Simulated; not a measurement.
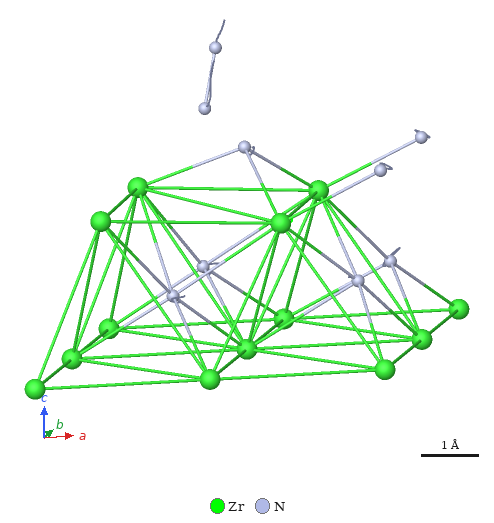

Molecular dynamics of N on ZrN(111) (17 atoms in the cell), 90 fs long. It starts from the last geometry of an earlier run, with fresh velocities. Lines trace each atom's path, in the colour of its element; spheres stand at the starting positions. Fixed atoms have no trace. Seen slightly off an axis in the simulation cell, with the vacuum cut short.

Theory: DFT PBE, scalar-relativistic, plane waves, PAW. Run with plane-wave cutoff 420 eV; k-point mesh 2 × 2 × 1; Fermi-Dirac smearing 0.05 eV; spin collinear; low-accuracy preset; 4 atoms held fixed; Nosé-Hoover thermostat (NVT); set temperature 750 K; time step 1 fs; thermostat time 100.0 fs.

**What do the traces tell about the motion?**

In the second half of the run the atoms are, in the root-mean-square, this far from where they began (common drift taken out): N 0.46 Å, Zr 0.18 Å. The run lasts only 90 fs, too short to tell vibration from diffusion. The conserved quantity stays between −0.013 and 0.25 meV per atom of its start. A straight-line fit has a slope that amounts to +0.031 meV per atom over 90 fs (under 0.1 % of the mean kinetic energy), its mean offset in the second half is 0.2 %, and the ripple about the line is 0.9 % of the kinetic energy's fluctuation. With a drift under 2 % and a ripple under 7 %, the integration is accurate.

Limits of the set-up: the k-point mesh may be coarse for a cell with partly filled bands; the program's low-accuracy preset was used; the periodic images lie only 6.5 Å apart, so the values are limited by the cell's size.

The run took 22 min on 2 threads of Intel(R) Xeon(R) 6975P-C (Granite Rapids) (shared host), peak memory 1.2 GiB.

PAW datasets: the set soft_1.
